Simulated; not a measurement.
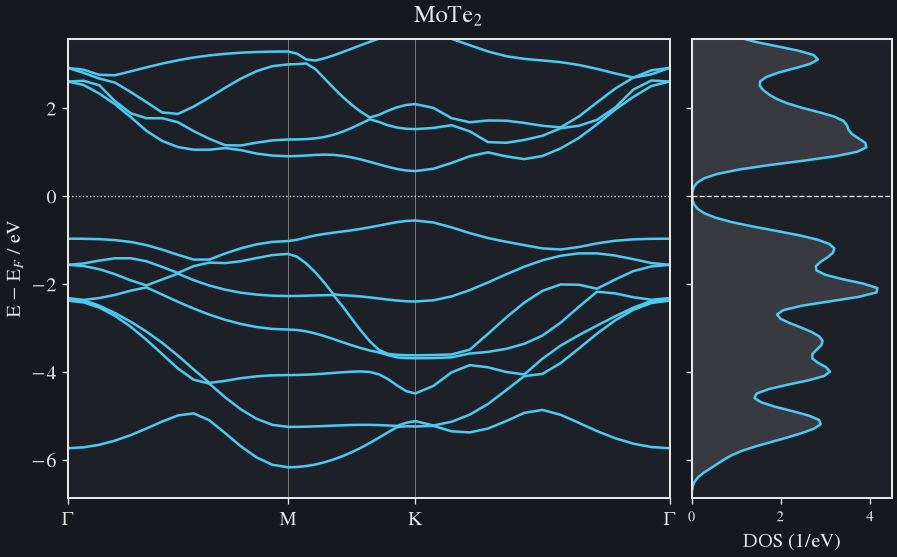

Band structure and density of states. Energies are counted from the Fermi level. The DOS curve is built from the levels of the k mesh with Gaussians 0.55 eV wide, which also blur the band edges; ripples of that width can come from the mesh.

Structure: a single 1H layer of MoTe$_{2}$, 3 atoms in the cell.

Level of theory: r2SCAN, built-in PAW, no spin polarisation, no spin-orbit coupling, 9×9×2 k mesh, 500 eV cutoff.

Q: Metal, semiconductor or insulator, and what is the gap?

A: A semiconductor. The gap along this path is 1.12 eV and direct: both edges lie at K.

Q: Where is the tallest peak of the filled states in the window?

A: Within the window shown, the tallest peak of the filled states lies 1.5 eV under the valence-band top, at about 4.2 states per eV and cell.

Q: How much do the top valence band and the lowest conduction band disperse along the path?

A: The top valence band spans 0.9 eV and the lowest conduction band 2.0 eV.

Q: How many bands meet at the valence-band top?

A: The top valence level at K is a single band, not degenerate (spin aside).

Spin-orbit coupling is left out, which matters for Te and Mo. The PAW data sets were made with another functional. The measured monolayer has a direct gap at K; the cell width and spin-orbit coupling decide how near Γ comes to the top. LDA, GGA and most meta-GGA functionals understate gaps.

Cost: the r2SCAN band structure behind this (3 atoms in its input) needed 67 s (wall time) on 2 threads of Intel Xeon at 2.5 GHz (Skylake/Cascade Lake). Launch command: `dft run input.yaml --threads 2 --pin off --max-ram 5632MiB --backend cpu --events-out ev --progress --plain --runs-dir out`. The host was shared, and the program was a development build.
